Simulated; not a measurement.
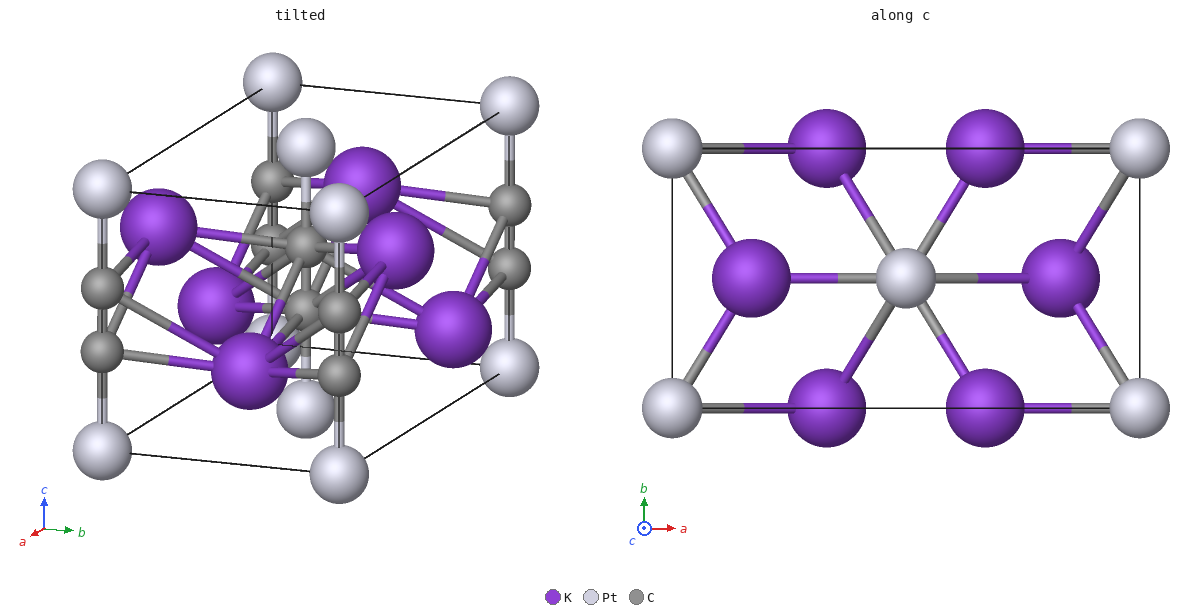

Drawn in the ball-and-stick manner and seen slightly off an axis and along the c axis. The lines enclose the conventional unit cell; boundary atoms appear with their images.

K2PtC2, space group C2/m (No. 12), a = 8.871 Å, b = 4.926 Å, c = 5.215 Å, α = 90.00°, β = 90.00°, γ = 90.00°. Starting structure: a structure listed in the Materials Project. The cell was then strained or its atoms displaced on purpose. The program was used for an electronic-structure calculation on it.

This one geometry was computed with an electronic-structure code (DFT, plane waves, PAW) at three levels of theory: r2SCAN, HSE06 and PBE. It was relaxed with r2SCAN and then strained.

Q: How does the band gap change with the level of theory?

A: PBE: a gap of 0.99 eV, indirect; r2SCAN: a gap of 1.11 eV, indirect; HSE06: a gap of 1.69 eV, indirect.

Q: Collect the results in a table.

A:
| level | cutoff (eV) | k-mesh of the run's cell | gap (eV) | pressure (GPa) |
| --- | --- | --- | --- | --- |
| r2SCAN | 500 | 6×6×6 | 1.11 | 0.9 |
| HSE06 | 420 | 6×6×4 | 1.69 | 1.4 |
| PBE | 420 | 6×6×6 | 0.99 | 2.3 |

Gaps are taken on the k-mesh or band path of each run.

Wall time of the runs with 5 atoms in the input: PBE single point, 3 s; r2SCAN single point, 6.9 s; HSE06 single point, 1.8 min. They ran on 4 threads of Arm Neoverse V2. Each time covers all that its run computed. The hosts were shared with other jobs. The program was a development build.
